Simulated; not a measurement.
# Run report: Ta$_{7}$CN$_{8}$, geometry relaxation (part 1 of 3)

- system: Ta$_{7}$CN$_{8}$ (slab, 16 atoms in the cell)
- method: DFT r2SCAN, scalar-relativistic, plane waves, PAW, no spin polarisation

The structure derives from an entry of the Crystallography Open Database. The input holds or restrains some coordinates. Forces given for the steps count only the free coordinates. It belongs to a series of runs on one base structure; here: C put at a hollow N-N-Ta site.

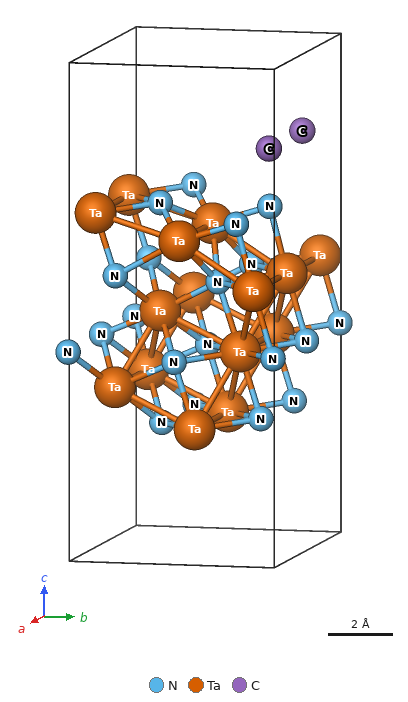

Fig. 1: The starting structure (ball-and-stick view of the 2 × 1 repeat of the cell, with the vacuum cut short, seen slightly off an axis). An atom can appear more than once, as a periodic image.

Input:
```yaml
crystal:
  lattice:
    - [2.9016586662, 0.0, 0.0]
    - [-1.4508293331, 6.4050584019, 0.0]
    - [0.0, 0.0, 26.3195413385]
  atoms:
    - { symbol: "N", position: [0.157067602, 0.314135204, 0.3229539562] }
    - { symbol: Ta, position: [0.7884811224, 0.5769622448, 0.3302724541] }
    - { symbol: "N", position: [0.4198946427, 0.8397892855, 0.3375909521] }
    - { symbol: Ta, position: [0.5769622447, 0.1539244895, 0.3741834417] }
    - { symbol: "N", position: [0.7340298468, 0.4680596935, 0.4107759314] }
    - { symbol: Ta, position: [0.3654433671, 0.7308867343, 0.4180944293] }
    - { symbol: "N", position: [0.9968568875, 0.993713775, 0.4254129273] }
    - { symbol: Ta, position: [0.1530563564, 0.3059272159, 0.4604908544] }
    - { symbol: "N", position: [0.3067625515, 0.6130445302, 0.501818803] }
    - { symbol: Ta, position: [0.9445659885, 0.8892228714, 0.5064248189] }
    - { symbol: "N", position: [0.5780529231, 0.156039491, 0.5115566447] }
    - { symbol: Ta, position: [0.7477721333, 0.4951352718, 0.5606124554] }
    - { symbol: "N", position: [0.899438564, 0.7991237771, 0.5871481545] }
    - { symbol: Ta, position: [0.525672443, 0.050738463, 0.5869366797] }
    - { symbol: "N", position: [0.1530601942, 0.3057388756, 0.5935184365] }
    - { symbol: C, position: [0.4415165237, 0.882995339, 0.671027386] }
basis:
  ecutwfc: 500
kpoints:
  mp_grid: { grid: [10, 5, 1] }
hamiltonian:
  xc: r2scan
scf:
  occupations: { method: gaussian, width: 0.1 }
output:
  forces: true
  eigenvalues: true
  write_density: true
  write_potential: true
  elf: true
  volumetric_format: npy
relax:
  adjacent_minimum: "off"
  f_tol: 0.03
  max_steps: 70
  constraints: [{ sites: [0, 1, 2, 3, 4, 5, 6] }]
efield:
  axis: 3
  dipole_correction: true
  ramp_width: 0.04
```

Run as:
```bash
dft run input.yaml --threads 4 --pin off --max-ram 10240MiB --backend cpu --events-out ev --progress --plain --runs-dir out
```

Log:
```
Engine: dft, x86_64-unknown-linux-gnu
Pseudopotentials: kind: paw
Pseudopotential: N, paw, valence charge 5, recommended cutoff 500 eV (meta_gga), N.paw
Pseudopotential: Ta, paw, valence charge 13, recommended cutoff 500 eV (meta_gga), Ta.paw
Pseudopotential: C, paw, valence charge 4, recommended cutoff 500 eV (meta_gga), C.paw
Functional definition: r2SCAN
  parameter k0 = 0.174
  parameter k1 = 0.065
  parameter a1 = 4.9479
  exchange = r2scan_x(k0 = k0, k1 = k1, a1 = a1)
  correlation = r2scan_c
Crystal: 16 atoms, lattice volume = 489.156 Å³
Basis set: ecut = 500 eV, 12401 PW (Γ), exchange–correlation on 96×192×768 points (64 copies of the dense FFT grid, shifted against one another)
Bands: 84, of which v1, the nominal top of the filled ones, is band 68 counted from 1 (67 counted from 0)
Symmetry: 1 space group operations
Space group: P1 (ITA 1), of the structure as read, at distance tolerance 7.9e-5 Å
k-points: 26 of 50 (time reversal used)
Non-local potential: N, projectors of the file, l = 0: 2, l = 1: 2, l = 2: 1
Non-local potential: Ta, projectors of the file, l = 0: 3, l = 1: 2, l = 2: 2, l = 3: 1
Non-local potential: C, projectors of the file, l = 0: 2, l = 1: 2, l = 2: 1
PAW form: soft (Blöchl's): semilocal exchange-correlation on the pseudo side does not see the compensation charge
PAW frozen core: N, regenerated for the run's functional (the file was generated under x = pbe(κ = 0.804, μ = 0.2195149727645171), c = pbe(β = 0.06672455060314922))
PAW frozen core: Ta, regenerated for the run's functional (the file was generated under x = pbe(κ = 0.804, μ = 0.2195149727645171), c = pbe(β = 0.06672455060314922))
PAW frozen core: C, regenerated for the run's functional (the file was generated under x = pbe(κ = 0.804, μ = 0.2195149727645171), c = pbe(β = 0.06672455060314922))
PAW one-centre angular grid: N, 302 points (default); XC on 160 Gauss nodes
PAW one-centre angular grid: Ta, 590 points (default); XC on 160 Gauss nodes
PAW one-centre angular grid: C, 302 points (default); XC on 239 of its mesh's 2573 points in the sphere
Initial density: superposition of atomic densities (neutral atoms: chi_scale 0, normalization atom), corrected by the library's trained network
Initial wavefunctions: pseudopotential atomic-orbital guess
Functional: x = r2scan, c = r2scan; τ floored in thin density (d = 2e-4 eV/Å³)
SCF iter   1: F=—  HF=-72945.118158 eV  |F-HF|=—  |Δ(HF+E_count)|=         —  Δρ=1.30e-2  dr2=6.35e0  dr2_τ=9.40e-1  ethr=1.77e-3  p=-0.192 e·Å  D=-7.09e-2 V/Å  ΔV_dip=1.87 eV  dr2_dipole=1.07e0  V_vac-E_F(+/−)=6.38/4.51 eV  ⟨swp⟩=8.0  Hψ=10852  notcnv=0  defer=14
efield: sawtooth ramp at fractional position 0.9770 (placed from the atoms, in the widest stretch of the axis that holds none; the zero of the levels goes with the place), width 0.0400; the density the first Hamiltonian is built on has a dipole p = -0.192 e·Å; the dipole correction subtracts the counter field D = -7.09e-2 V/Å, which shifts the + side's vacuum level by +1.87 eV against the − side's; the planar-averaged density in the ramp window peaks in size at 5.1e-6 e/Å³
preconditioner: auto → LDOS  [metal: Δε(μ)=0.006 eV  Ē_g=9.095 eV  σ=0.100 eV  W_gap=0.03  n_scr=70 (ndim 8)  ℏωp=14.9 eV  f_vac=0.583  D(μ)=6.99/eV (n_scr^D=34)  β→1.0]
SCF iter   2: F=—  HF=-72945.314542 eV  |F-HF|=—  |Δ(HF+E_count)|=   1.96e-1  Δρ=4.30e-3  dr2=3.14e-1  dr2_τ=6.27e-2  ethr=1.77e-3  p=-0.232 e·Å  D=-8.59e-2 V/Å  ΔV_dip=2.26 eV  dr2_dipole=2.56e-2  V_vac-E_F(+/−)=6.10/3.84 eV  ⟨swp⟩=2.9  Hψ=3211  notcnv=0  defer=206
SCF iter   3: F=—  HF=-72945.311728 eV  |F-HF|=—  |Δ(HF+E_count)|=   2.81e-3  Δρ=1.79e-3  dr2=4.55e-2  dr2_τ=4.20e-3  ethr=2.32e-4  p=-0.203 e·Å  D=-7.51e-2 V/Å  ΔV_dip=1.98 eV  dr2_dipole=1.24e-3  V_vac-E_F(+/−)=6.13/4.15 eV  ⟨swp⟩=2.5  Hψ=3976  notcnv=0  defer=206
SCF iter   4: F=—  HF=-72945.309677 eV  |F-HF|=—  |Δ(HF+E_count)|=   2.05e-3  Δρ=5.43e-4  dr2=4.23e-3  dr2_τ=2.68e-4  ethr=3.37e-5  p=-0.208 e·Å  D=-7.69e-2 V/Å  ΔV_dip=2.02 eV  dr2_dipole=8.23e-4  V_vac-E_F(+/−)=6.13/4.11 eV  ⟨swp⟩=2.6  Hψ=3584  notcnv=0  defer=206
SCF iter   5: F=—  HF=-72945.310841 eV  |F-HF|=—  |Δ(HF+E_count)|=   1.16e-3  Δρ=3.15e-4  dr2=2.52e-3  dr2_τ=4.65e-5  ethr=3.13e-6  p=-0.207 e·Å  D=-7.66e-2 V/Å  ΔV_dip=2.02 eV  dr2_dipole=7.37e-4  V_vac-E_F(+/−)=6.13/4.12 eV  ⟨swp⟩=2.1  Hψ=3267  notcnv=0  defer=206
SCF iter   6: F=—  HF=-72945.311183 eV  |F-HF|=—  |Δ(HF+E_count)|=   3.42e-4  Δρ=1.79e-4  dr2=3.79e-4  dr2_τ=2.07e-5  ethr=1.87e-6  p=-0.207 e·Å  D=-7.67e-2 V/Å  ΔV_dip=2.02 eV  dr2_dipole=2.39e-5  V_vac-E_F(+/−)=6.14/4.12 eV  ⟨swp⟩=2.0  Hψ=2931  notcnv=0  defer=206
SCF iter   7: F=—  HF=-72945.311207 eV  |F-HF|=—  |Δ(HF+E_count)|=   2.36e-5  Δρ=1.01e-4  dr2=1.56e-4  dr2_τ=2.33e-6  ethr=2.81e-7  p=-0.208 e·Å  D=-7.68e-2 V/Å  ΔV_dip=2.02 eV  dr2_dipole=1.93e-5  V_vac-E_F(+/−)=6.14/4.12 eV  ⟨swp⟩=2.0  Hψ=2957  notcnv=0  defer=206
SCF iter   8: F=—  HF=-72945.311209 eV  |F-HF|=—  |Δ(HF+E_count)|=   2.27e-6  Δρ=4.38e-5  dr2=2.29e-5  dr2_τ=3.33e-7  ethr=1.16e-7  p=-0.208 e·Å  D=-7.68e-2 V/Å  ΔV_dip=2.02 eV  dr2_dipole=1.39e-6  V_vac-E_F(+/−)=6.14/4.12 eV  ⟨swp⟩=1.4  Hψ=2029  notcnv=0  defer=206
SCF iter   9: F=-72945.311212 eV  HF=-72945.311211 eV  |F-HF|=5.50e-7  |Δ(HF+E_count)|=   1.87e-6  Δρ=1.23e-5  dr2=1.14e-6  dr2_τ=1.51e-7  ethr=1.67e-8  p=-0.208 e·Å  D=-7.69e-2 V/Å  ΔV_dip=2.02 eV  dr2_dipole=3.48e-9  V_vac-E_F(+/−)=6.14/4.12 eV  ⟨swp⟩=27.5  Hψ=25341  notcnv=0
SCF 1 converged in 9 iterations: F = -72945.311212 eV  dr2 = 1.14e-6
  Residual-converged pass: ⟨swp⟩=1.1  Hψ=2290  notcnv=0  max |occ|·‖R‖ = 7.0e-9 eV (tolerance 1.0e-8 eV)  dr2=1.14e-6  dr2_τ=1.51e-7  dr2_onsite=9.33e-9  max |Δocc| = 2.3e-10
  greatest PAW one-centre occupation: 0.998 electrons in one spin orbital (limit 2), on the Ta atom at site 9 (counted from 0), in its partial waves of l = 0
relax step   1: F+E_penalty+E_count = -72945.31121167 eV  Δ(F+E_penalty+E_count) = +0.000e0 eV  max|allowed force component| = 4.073e0 eV/Å  Δτ_max = 0.0000 Å  (9 SCF iters, dr2 threshold 2.25e-5 eV, accepted)
Initial density: handed on by an earlier stage of this run
Initial wavefunctions: those handed on with the density
SCF iter   1: F=—  HF=-72945.812304 eV  |F-HF|=—  |Δ(HF+E_count)|=         —  Δρ=1.97e-2  dr2=7.29e0  dr2_τ=2.32e0  ethr=3.10e-3  p=-0.208 e·Å  D=-7.69e-2 V/Å  ΔV_dip=2.02 eV  dr2_dipole=1.60e0  V_vac-E_F(+/−)=6.21/4.19 eV  ⟨swp⟩=5.3  Hψ=4685  notcnv=0  defer=211
efield: sawtooth ramp at fractional position 0.9770 (handed on by an earlier solve), width 0.0400; the density the first Hamiltonian is built on has a dipole p = -0.208 e·Å; the dipole correction subtracts the counter field D = -7.69e-2 V/Å, which shifts the + side's vacuum level by +2.02 eV against the − side's; the planar-averaged density in the ramp window peaks in size at 8.2e-7 e/Å³
preconditioner: auto → LDOS  [metal: Δε(μ)=0.089 eV  Ē_g=9.013 eV  σ=0.100 eV  W_gap=0.42  n_scr=70 (ndim 8)  ℏωp=14.9 eV  f_vac=0.584  D(μ)=3.47/eV (n_scr^D=18)  β→1.0]
SCF iter   2: F=—  HF=-72947.155496 eV  |F-HF|=—  |Δ(HF+E_count)|=    1.34e0  Δρ=3.05e-2  dr2=3.25e1  dr2_τ=6.90e-1  ethr=3.10e-3  p=-0.330 e·Å  D=-1.22e-1 V/Å  ΔV_dip=3.21 eV  dr2_dipole=1.11e1  V_vac-E_F(+/−)=7.08/3.87 eV  ⟨swp⟩=3.7  Hψ=4060  notcnv=0  defer=203  recentre
SCF iter   3: F=—  HF=-72946.279794 eV  |F-HF|=—  |Δ(HF+E_count)|=   8.76e-1  Δρ=1.05e-2  dr2=2.34e0  dr2_τ=9.76e-3  ethr=3.10e-3  p=-0.226 e·Å  D=-8.36e-2 V/Å  ΔV_dip=2.20 eV  dr2_dipole=8.08e-1  V_vac-E_F(+/−)=6.41/4.21 eV  ⟨swp⟩=2.7  Hψ=3801  notcnv=0  defer=213
SCF iter   4: F=—  HF=-72946.229489 eV  |F-HF|=—  |Δ(HF+E_count)|=   5.03e-2  Δρ=2.68e-3  dr2=2.10e-1  dr2_τ=4.98e-3  ethr=1.73e-3  p=-0.237 e·Å  D=-8.76e-2 V/Å  ΔV_dip=2.31 eV  dr2_dipole=6.56e-2  V_vac-E_F(+/−)=6.48/4.17 eV  ⟨swp⟩=2.0  Hψ=2352  notcnv=0  defer=214
SCF iter   5: F=—  HF=-72946.219423 eV  |F-HF|=—  |Δ(HF+E_count)|=   1.01e-2  Δρ=8.07e-4  dr2=1.03e-2  dr2_τ=1.79e-4  ethr=1.56e-4  p=-0.246 e·Å  D=-9.09e-2 V/Å  ΔV_dip=2.39 eV  dr2_dipole=2.88e-3  V_vac-E_F(+/−)=6.53/4.14 eV  ⟨swp⟩=2.0  Hψ=3018  notcnv=0  defer=214
SCF iter   6: F=—  HF=-72946.220193 eV  |F-HF|=—  |Δ(HF+E_count)|=   7.70e-4  Δρ=2.80e-4  dr2=1.12e-3  dr2_τ=7.84e-5  ethr=7.65e-6  p=-0.246 e·Å  D=-9.09e-2 V/Å  ΔV_dip=2.39 eV  dr2_dipole=2.54e-4  V_vac-E_F(+/−)=6.53/4.13 eV  ⟨swp⟩=2.1  Hψ=3124  notcnv=0  defer=214
SCF iter   7: F=-72946.220198 eV  HF=-72946.220244 eV  |F-HF|=4.59e-5  |Δ(HF+E_count)|=   5.04e-5  Δρ=9.03e-5  dr2=7.20e-5  dr2_τ=5.26e-6  ethr=7.41e-8  p=-0.245 e·Å  D=-9.07e-2 V/Å  ΔV_dip=2.39 eV  dr2_dipole=1.98e-5  V_vac-E_F(+/−)=6.53/4.14 eV  ⟨swp⟩=29.0  Hψ=29928  notcnv=0
SCF 2 converged in 7 iterations: F = -72946.220198 eV  dr2 = 7.20e-5
  Residual-converged pass: ⟨swp⟩=1.1  Hψ=2290  notcnv=0  max |occ|·‖R‖ = 7.0e-9 eV (tolerance 1.0e-8 eV)  dr2=7.20e-5  dr2_τ=5.26e-6  dr2_onsite=8.07e-7  max |Δocc| = 1.2e-10
relax step   2: F+E_penalty+E_count = -72946.22019771 eV  Δ(F+E_penalty+E_count) = -9.090e-1 eV  max|allowed force component| = 2.404e0 eV/Å  Δτ_max = 0.1991 Å  (7 SCF iters, dr2 threshold 1.00e-4 eV, accepted)
[... from here on the SCF iterations and repeated set-up lines of each step are left out, up to the last step ...]
SCF 3 converged in 10 iterations: F = -72946.133421 eV  dr2 = 8.08e-6
relax step   3: F+E_penalty+E_count = -72946.13342073 eV  Δ(F+E_penalty+E_count) = +8.678e-2 eV  max|allowed force component| = 4.119e0 eV/Å  Δτ_max = 0.1946 Å  (10 SCF iters, dr2 threshold 1.00e-4 eV, rejected (line search))
SCF 4 converged in 13 iterations: F = -72946.484585 eV  dr2 = 1.09e-8
relax step   4: F+E_penalty+E_count = -72946.48458485 eV  Δ(F+E_penalty+E_count) = -2.644e-1 eV  max|allowed force component| = 7.012e-1 eV/Å  Δτ_max = 0.0948 Å  (13 SCF iters, accepted)
SCF 5 converged in 8 iterations: F = -72946.552277 eV  dr2 = 2.00e-5
relax step   5: F+E_penalty+E_count = -72946.55227700 eV  Δ(F+E_penalty+E_count) = -6.769e-2 eV  max|allowed force component| = 3.548e-1 eV/Å  Δτ_max = 0.0974 Å  (8 SCF iters, dr2 threshold 4.18e-5 eV, accepted)
SCF 6 converged in 8 iterations: F = -72946.607806 eV  dr2 = 7.50e-6
relax step   6: F+E_penalty+E_count = -72946.60780650 eV  Δ(F+E_penalty+E_count) = -5.553e-2 eV  max|allowed force component| = 4.417e-1 eV/Å  Δτ_max = 0.1500 Å  (8 SCF iters, dr2 threshold 1.07e-5 eV, accepted)
SCF 7 converged in 8 iterations: F = -72946.683412 eV  dr2 = 1.45e-5
relax step   7: F+E_penalty+E_count = -72946.68341210 eV  Δ(F+E_penalty+E_count) = -7.561e-2 eV  max|allowed force component| = 3.412e-1 eV/Å  Δτ_max = 0.1953 Å  (8 SCF iters, dr2 threshold 5.00e-5 eV, accepted)
SCF 8 converged in 8 iterations: F = -72946.747640 eV  dr2 = 1.98e-5
relax step   8: F+E_penalty+E_count = -72946.74763960 eV  Δ(F+E_penalty+E_count) = -6.423e-2 eV  max|allowed force component| = 3.043e-1 eV/Å  Δτ_max = 0.1950 Å  (8 SCF iters, dr2 threshold 6.95e-5 eV, accepted)
SCF 9 converged in 8 iterations: F = -72946.809690 eV  dr2 = 1.23e-5
relax step   9: F+E_penalty+E_count = -72946.80969014 eV  Δ(F+E_penalty+E_count) = -6.205e-2 eV  max|allowed force component| = 4.191e-1 eV/Å  Δτ_max = 0.2000 Å  (8 SCF iters, dr2 threshold 5.52e-5 eV, accepted)
SCF 10 converged in 9 iterations: F = -72946.907522 eV  dr2 = 9.85e-6
relax step  10: F+E_penalty+E_count = -72946.90752169 eV  Δ(F+E_penalty+E_count) = -9.783e-2 eV  max|allowed force component| = 5.326e-1 eV/Å  Δτ_max = 0.1949 Å  (9 SCF iters, dr2 threshold 1.00e-4 eV, accepted)
SCF 11 converged in 8 iterations: F = -72947.067643 eV  dr2 = 4.46e-5
relax step  11: F+E_penalty+E_count = -72947.06764302 eV  Δ(F+E_penalty+E_count) = -1.601e-1 eV  max|allowed force component| = 6.756e-1 eV/Å  Δτ_max = 0.1960 Å  (8 SCF iters, dr2 threshold 1.00e-4 eV, accepted)
SCF 12 converged in 8 iterations: F = -72947.265695 eV  dr2 = 1.27e-5
relax step  12: F+E_penalty+E_count = -72947.26569541 eV  Δ(F+E_penalty+E_count) = -1.981e-1 eV  max|allowed force component| = 7.607e-1 eV/Å  Δτ_max = 0.1954 Å  (8 SCF iters, dr2 threshold 1.00e-4 eV, accepted)
SCF 13 converged in 7 iterations: F = -72947.487630 eV  dr2 = 6.86e-5
relax step  13: F+E_penalty+E_count = -72947.48763032 eV  Δ(F+E_penalty+E_count) = -2.219e-1 eV  max|allowed force component| = 9.764e-1 eV/Å  Δτ_max = 0.1971 Å  (7 SCF iters, dr2 threshold 1.00e-4 eV, accepted)
SCF 14 converged in 7 iterations: F = -72947.791230 eV  dr2 = 2.29e-5
relax step  14: F+E_penalty+E_count = -72947.79123032 eV  Δ(F+E_penalty+E_count) = -3.036e-1 eV  max|allowed force component| = 1.499e0 eV/Å  Δτ_max = 0.1948 Å  (7 SCF iters, dr2 threshold 1.00e-4 eV, accepted)
SCF 15 converged in 7 iterations: F = -72948.135008 eV  dr2 = 8.06e-5
relax step  15: F+E_penalty+E_count = -72948.13500785 eV  Δ(F+E_penalty+E_count) = -3.438e-1 eV  max|allowed force component| = 8.428e-1 eV/Å  Δτ_max = 0.1950 Å  (7 SCF iters, dr2 threshold 1.00e-4 eV, accepted)
SCF 16 converged in 7 iterations: F = -72948.222333 eV  dr2 = 4.82e-5
relax step  16: F+E_penalty+E_count = -72948.22233343 eV  Δ(F+E_penalty+E_count) = -8.733e-2 eV  max|allowed force component| = 5.624e-1 eV/Å  Δτ_max = 0.2000 Å  (7 SCF iters, dr2 threshold 1.00e-4 eV, accepted)
SCF 17 converged in 6 iterations: F = -72948.194323 eV  dr2 = 4.71e-5
```

Run time: the r2SCAN relaxation behind this (16 atoms in its input) took 13 min of wall time on 4 threads of Intel Xeon 6975P-C (Granite Rapids), with a peak memory of 3.1 GiB. The host was shared, and the program was a development build.
